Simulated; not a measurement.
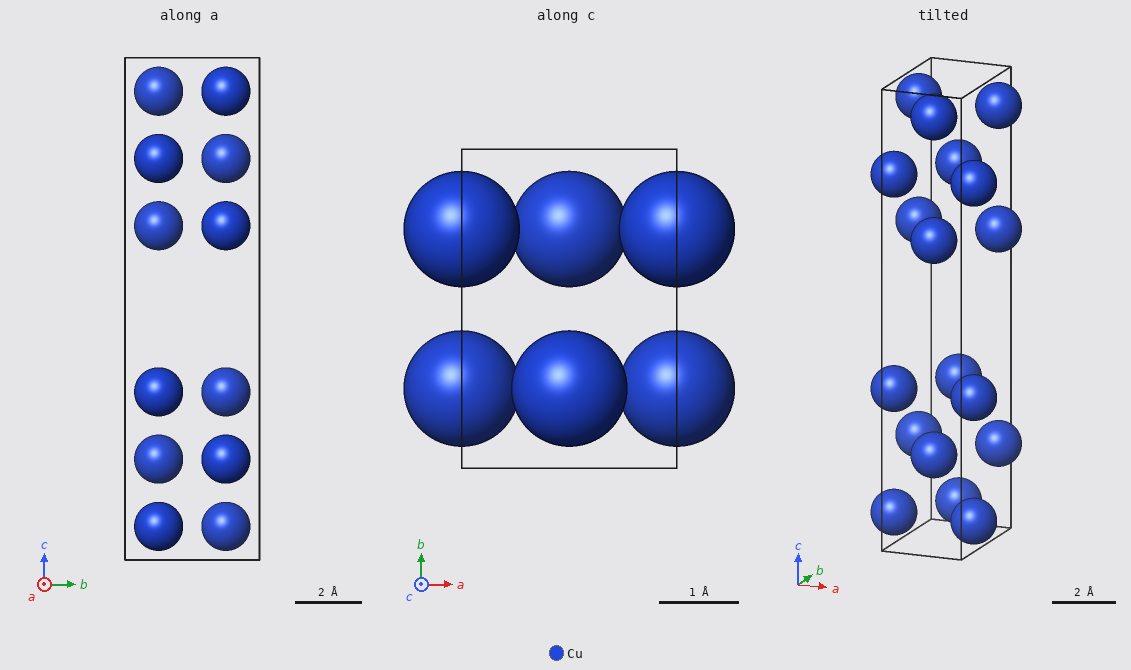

A spheres-only picture of a crystal structure, seen along the a axis, along the c axis and slightly off an axis. The parallelepiped is the conventional unit cell. Cell: a = 2.752 Å, b = 4.081 Å, c = 15.243 Å, α = 90.00°, β = 90.00°, γ = 90.00°.

Notes on the structure:

The element is copper. The lattice is base-centred orthorhombic and the space group Cmme (No. 67). The cell holds twelve atoms.

Provenance: a structure listed in the Materials Project. The crystal was then opened or pressed together across a cut. A calculation with the program used it as input.

Timing: the r2SCAN single point behind this took 2.1 min (wall time) on 2 threads of Intel Xeon Platinum 8259CL (Skylake/Cascade Lake). Shared host; development build.
